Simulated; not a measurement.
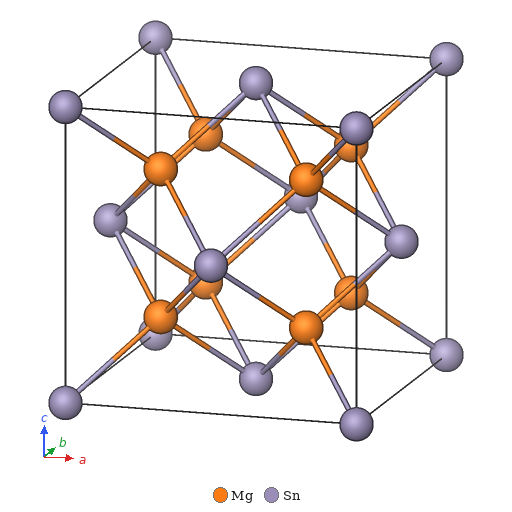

System: Mg₂Sn, space group Fm-3m (No. 225). The picture shows the conventional cell.

The given structure:
```
Mg Sn
1.0
     0.00000    3.37950    3.37950
     3.37950    0.00000    3.37950
     3.37950    3.37950    0.00000
Mg Sn
2 1
Direct
  0.25000 0.25000 0.25000
  0.75000 0.75000 0.75000
  0.00000 0.00000 0.00000
```

Method: periodic Kohn-Sham DFT of a crystal at fixed atoms, scaled to the stated factor times the given cell; pressure positive in compression. Level: LDA.

| setting | value |
| --- | --- |
| method | frozen-core PAW |
| relativity | scalar |
| k mesh | 11×11×11 |
| occupations | Fermi–Dirac |
| smearing width | 0.08 eV |
| wave cutoff | 420 eV |
| PAW set | soft_2 |

V(given) is 25.73 Å³/atom.

Describe the result: the pressure against V/V(given). The V/V(given) takes the values 0.96, 0.99, 1.02, 1.06.

The pressure falls from −0.078 GPa at V/V(given) 0.96 to −3.778 GPa at 1.06.

```json
{"V/V(given)": "0.96", "pressure (GPa)": "-0.078"}
{"V/V(given)": "0.99", "pressure (GPa)": "-1.411"}
{"V/V(given)": "1.02", "pressure (GPa)": "-2.539"}
{"V/V(given)": "1.06", "pressure (GPa)": "-3.778"}
```

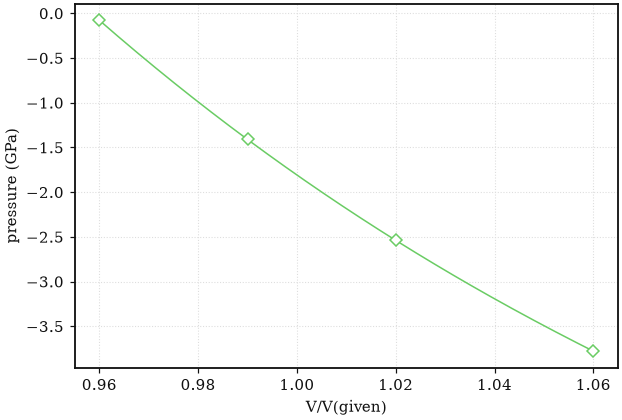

Caveats: PAW files made with PBE; the volumes run don't bracket the minimum of the energy, so any equilibrium value is extrapolated.

Timing: 4 timed runs behind this (inputs of 3 atoms) took 6 to 8.2 s of wall time each, on one thread of Intel Xeon Platinum 8259CL (Skylake/Cascade Lake). Launch command: `dft run input.yaml --threads 1 --pin off --max-ram 4096MiB --backend cpu --events-out ev --progress --plain --runs-dir out`. The hosts were shared, so the times are rough. The program was a development build.
